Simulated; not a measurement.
Sr₂SnO₄

```
Sr Sn O
1.0
     4.05682    0.00000    0.00000
     0.00000    4.05682    0.00000
     0.00000    0.00000   12.62251
Sr Sn O
4 2 8
Direct
  0.00000 0.00000 0.35368
  0.50000 0.50000 0.85368
  0.50000 0.50000 0.14632
  0.00000 0.00000 0.64632
  0.00000 0.00000 0.00000
  0.50000 0.50000 0.50000
  0.00000 0.00000 0.16332
  0.50000 0.50000 0.66332
  0.50000 0.50000 0.33668
  0.00000 0.00000 0.83668
  0.50000 0.00000 0.00000
  0.00000 0.50000 0.50000
  0.00000 0.50000 0.00000
  0.50000 0.00000 0.50000
```

Space group I4/mmm; started from the measured structure prototype, which need not be the ambient phase.

The calculation used DFT, HSE06, plane waves, PAW.

Question: Predict the valence pseudo-density and electron localisation function between the atoms.

Answer: Sn–O (2.03 Å): ρ at the midpoint is about 0.69 e/Å³; the ELF peaks at about 0.80 in the valence shell of O, 0.6 Å from its nucleus, and is about 0.20 at the midpoint: no shared electron pair shows on this line.
Sr–O (2.40 Å): the density is about 0.32 e/Å³ at the midpoint; the ELF peaks at about 0.80 in the valence shell of O, 0.6 Å from its nucleus, and drops to about 0.10 between the two atoms (an ionic contact with no shared pair).
Sr–O (2.74 Å): ρ at the midpoint is about 0.15 e/Å³; the ELF is about 0.05 at the midpoint (a largely ionic contact).

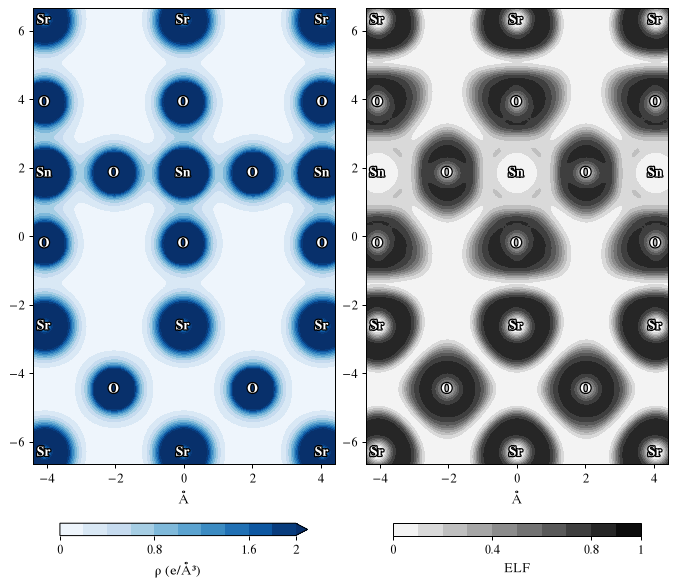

Computed valence pseudo-density and electron localisation function on the (010) plane of the conventional cell, in this order. 

Core electrons are frozen (PAW), and the valence fields are smoothed inside the atomic spheres.

The HSE06 single point behind this (7 atoms in its input) took 7.3 min of wall time on 4 threads of Intel Xeon Platinum 8259CL (Skylake/Cascade Lake), with a peak memory of 5.1 GiB. Command: `dft run input.yaml --threads 4 --pin off --max-ram 7372MiB --backend cpu --events-out ev --progress --plain --runs-dir out`. The host was shared, and the program was a development build.
